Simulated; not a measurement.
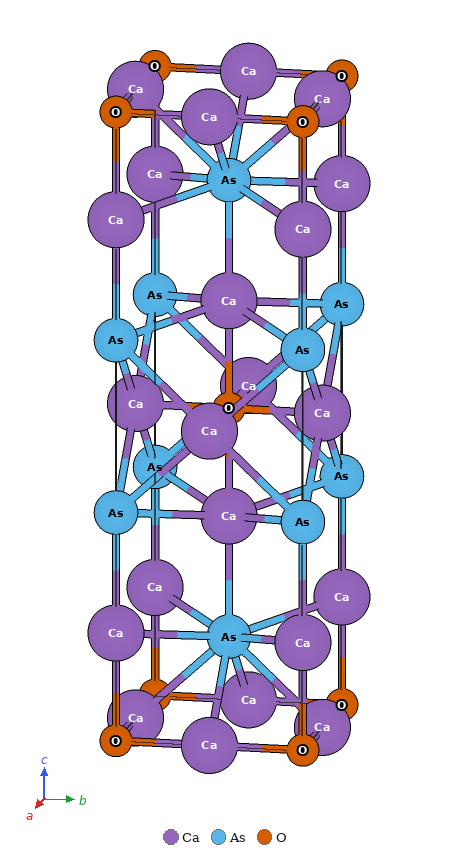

This ball-and-stick model is shown slightly off an axis. Thin lines show the conventional unit cell, with boundary atoms drawn in all their periodic places.

Ca₄As₂O, space group I4/mmm (No. 139), a = 4.534 Å, b = 4.534 Å, c = 15.391 Å, α = 90.00°, β = 90.00°, γ = 90.00°. The model was built from a structure listed in the Materials Project. Earlier steps of the study, as a rule a relaxation of our own, may have changed the cell and positions, so they can lie some per cent off the listed ones. A calculation with the program used it as input.

This one geometry was computed with an electronic-structure code (DFT, plane waves, PAW) at five levels of theory: HSE06, r2SCAN, PBE with spin-orbit coupling, PBE0 and PBE. It was relaxed beforehand with r2SCAN.

> How does the band gap change with the level of theory?

PBE with spin-orbit coupling: a gap of 1.12 eV, indirect; PBE: a gap of 1.19 eV, indirect; r2SCAN: a gap of 1.58 eV, indirect; HSE06: a gap of 1.95 eV, indirect; PBE0: a gap of 2.60 eV, indirect.

> Collect the results in a table.

| level | cutoff (eV) | k-mesh of the run's cell | gap (eV) | pressure (GPa) |
| --- | --- | --- | --- | --- |
| HSE06 | 420 | 4×4×4 | 1.95 | 0.3 |
| r2SCAN | 500 | 8×8×8 | 1.58 | 0.0 |
| PBE with spin-orbit coupling | 420 | 8×8×8 | 1.12 | 1.0 |
| PBE0 | 420 | 4×4×4 | 2.60 | 0.3 |
| PBE | 420 | 8×8×8 | 1.19 | 1.0 |

Gaps are taken on the k-mesh, the band path or extra points of each run.

Time and hardware: 5 timed runs behind this (inputs of 7 atoms) took 11 s to 2.7 min of wall time each (median 78 s), on 4 threads of Arm Neoverse V1. For example: PBE band structure, 11 s; r2SCAN single point, 20 s; HSE06 single point, 2.3 min; PBE0 single point, 2.7 min. Each time covers all that its run computed. The hosts were shared with other jobs. The program was a development build.
